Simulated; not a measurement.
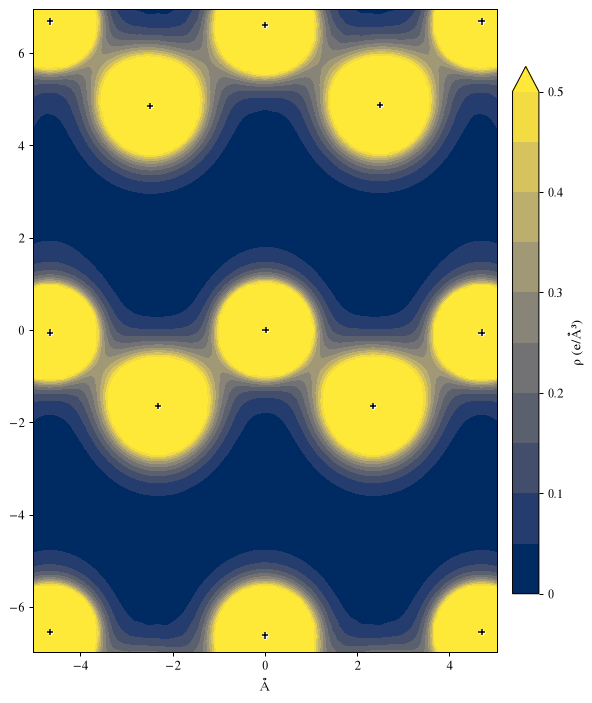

The valence pseudo-density on a plane through atoms (crosses mark nuclei in the plane).

The calculation used DFT PBE, scalar-relativistic, plane waves, PAW.

Candidates:
A. Cd$_{7}$BiTe$_{8}$ (cell with a defect), a = 9.36 Å, b = 9.36 Å, c = 9.36 Å, α = 60.00°, β = 60.00°, γ = 60.00°. The program warned that a starting moment wasn't kept; spin-polarised.
B. Rh, a = 3.83 Å, b = 3.83 Å, c = 3.83 Å, α = 90.00°, β = 90.00°, γ = 90.00°. Space group Fm-3m; computed without spin polarisation.
C. Rh$_{16}$CO (slab), a = 5.42 Å, b = 5.42 Å, c = 26.78 Å, α = 90.00°, β = 90.00°, γ = 120.00°. Relaxed with some atoms or directions held in place (force components of up to 0.3 eV/Å remain); computed without spin polarisation.

**Which candidate gave the map?**

Candidate A: Cd$_{7}$BiTe$_{8}$ on the (11̄0) plane of the calculation cell, which holds Bi, Cd and Te. Cd–Te (2.83 Å): the density is about 0.34 e/Å³ at the midpoint. Bi–Te (3.04 Å): ρ is about 0.29 e/Å³ halfway.

Wall-clock times: PBE cell relaxation, 7.4 s on one thread; PBE relaxation (2 runs, 16 to 18 atoms), 3.1 to 29 min each on 2 to 4 threads. They ran on AMD EPYC 9R14 (Zen 4) or Arm Neoverse V2. The times give a sense of scale, and aren't a controlled comparison. The hosts were shared, so the times are rough. The program was a development build.
